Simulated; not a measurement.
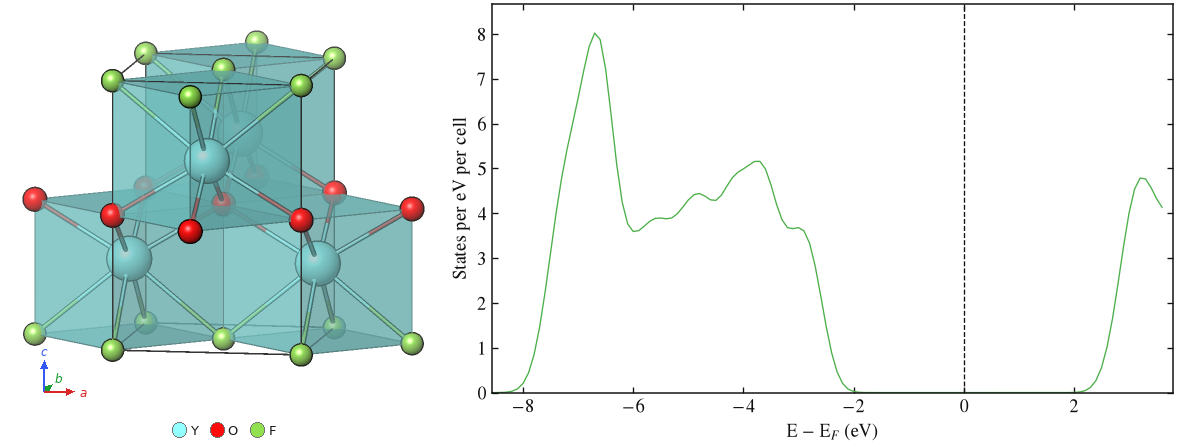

Density of states, beside the structure. Energies are counted from the Fermi level. The DOS curve is built from the levels of the k mesh with Gaussians 0.55 eV wide, which also blur the band edges; ripples of that width can come from the mesh.

System: YOF, space group P4/nmm (No. 129), 6 atoms in the cell, relaxed with r2SCAN.

Space group P4/nmm:1 (No. 129). a = 3.833 Å, b = 3.833 Å, c = 5.450 Å, α = 90.00°, β = 90.00°, γ = 90.00°
```csv
atom,site,symmetry,x,y,z
Y,2c,4mm,0.5000,0.0000,0.7113
O,2b,-4m2,0.0000,0.0000,0.5000
F,2a,-4m2,0.5000,0.5000,0.0000
```

Computed with an electronic-structure code: PBE, built-in PAW set, no spin polarisation, no spin-orbit coupling, 6×6×6 k mesh, 420 eV cutoff, Fermi-Dirac smearing of 0.02 eV.

> Metal or insulator, going by the density of states?

There is a gap; over the k points computed it is 5.12 eV (indirect; the smallest direct gap on the k mesh is 5.36 eV).

> Where is the tallest peak of the filled states in the window?

Within the window shown, the tallest peak of the filled states lies 4.1 eV under the valence-band top, at about 8 states per eV and cell.

LDA, GGA and most meta-GGA functionals understate gaps. The cell comes from a database of computed structures, and whether it is the stable form of this composition wasn't checked.

Cost: the PBE band structure behind this (6 atoms in its input) took 1.7 s of wall time on 4 threads of AMD EPYC 9R45 (Zen 5). The command was `dft run input.yaml --threads 4 --pin off --max-ram 6451MiB --backend cpu --events-out ev --progress --plain --runs-dir out`. The host was shared with other jobs. The program was a development build.
